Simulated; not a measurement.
# WO3: the cost of one run

Program: an electronic-structure code. Level of theory: DFT LDA, scalar-relativistic, plane waves, PAW. These are calculated values, not measurements.

1 further run of the same task is left out (set aside as unsound or not needed). Runs told in other sessions of the task aren't counted.

**1. The starting structure**

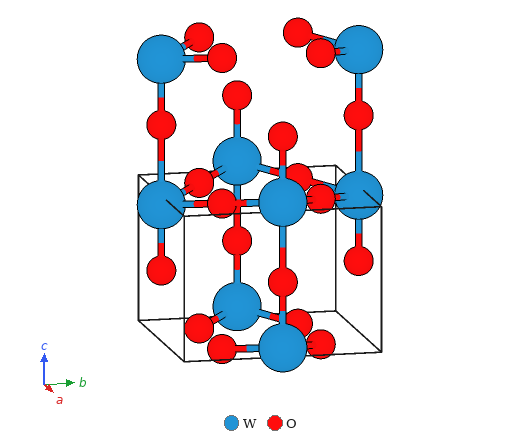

The starting structure, seen slightly off an axis (tungsten blue, oxygen red). 1×1×2 cells are drawn. Atoms on the faces are drawn again on the opposite ones.

As a file:

```cif
data_structure
_symmetry_space_group_name_H-M 'P 1'
_symmetry_Int_Tables_number 1
_cell_length_a 5.2857
_cell_length_b 5.2857
_cell_length_c 3.8825
_cell_angle_alpha 90.000
_cell_angle_beta 90.000
_cell_angle_gamma 90.000
_cell_volume 108.47
loop_
_atom_site_label
_atom_site_type_symbol
_atom_site_fract_x
_atom_site_fract_y
_atom_site_fract_z
_atom_site_occupancy
W1 W 0.50000 0.00000 0.93706 1
W2 W 0.00000 0.50000 0.06294 1
O1 O 0.25000 0.75000 0.00000 1
O2 O 0.75000 0.75000 0.00000 1
O3 O 0.75000 0.25000 0.00000 1
O4 O 0.25000 0.25000 0.00000 1
O5 O 0.50000 0.00000 0.48541 1
O6 O 0.00000 0.50000 0.51459 1
```

It is the result of an earlier relaxation at this level (volume 13.56 Å³/atom; gap on the mesh: 0.55 eV).

**2. What is varied**

The energy is mapped over two homogeneous strains (x along [1 0 0], y along [0 1 0], z along [0 0 1] of the conventional cell).

- normal strain along x: 7 values from −4.00 to 4.00 %
- normal strain along y: 7 values from −4.00 to 4.00 %

Nothing else is relaxed (fractional coordinates fixed). Energies count from the relaxed crystal. Points are written as (first, second).

**3. Grid point (−4.00 %, −4.00 %)**

input.yaml

```yaml
crystal:
  lattice:
    - [5.0742325087, 0.0, 0.0]
    - [0.0, 5.0742325087, 0.0]
    - [0.0, 0.0, 3.8825138478]
  atoms:
    - { symbol: W, position: [0.5, 0.0, 0.93706133] }
    - { symbol: W, position: [0.0, 0.5, 0.06293867] }
    - { symbol: O, position: [0.25, 0.75, 0.0] }
    - { symbol: O, position: [0.75, 0.75, 0.0] }
    - { symbol: O, position: [0.75, 0.25, 0.0] }
    - { symbol: O, position: [0.25, 0.25, 0.0] }
    - { symbol: O, position: [0.5, 0.0, 0.4854065938] }
    - { symbol: O, position: [0.0, 0.5, 0.5145934062] }
basis:
  ecutwfc: 520.0
kpoints:
  mp_grid: { grid: [6, 6, 10] }
hamiltonian:
  xc: lda
  pseudopotentials: { kind: paw, paw: { folder: soft_1 } }
scf:
  occupations: { method: gaussian, width: 0.05 }
output:
  forces: true
  stress: true
  eigenvalues: true
```

Launch:

```bash
$ dft run input.yaml --threads 2 --pin off --max-ram 4096MiB --backend cpu --events-out ev --progress --plain --runs-dir out
```

Q: Estimate wall time and peak memory on 2 threads of Arm Neoverse N1, shared host.

About 21 s, with a peak of 0.5 GiB.
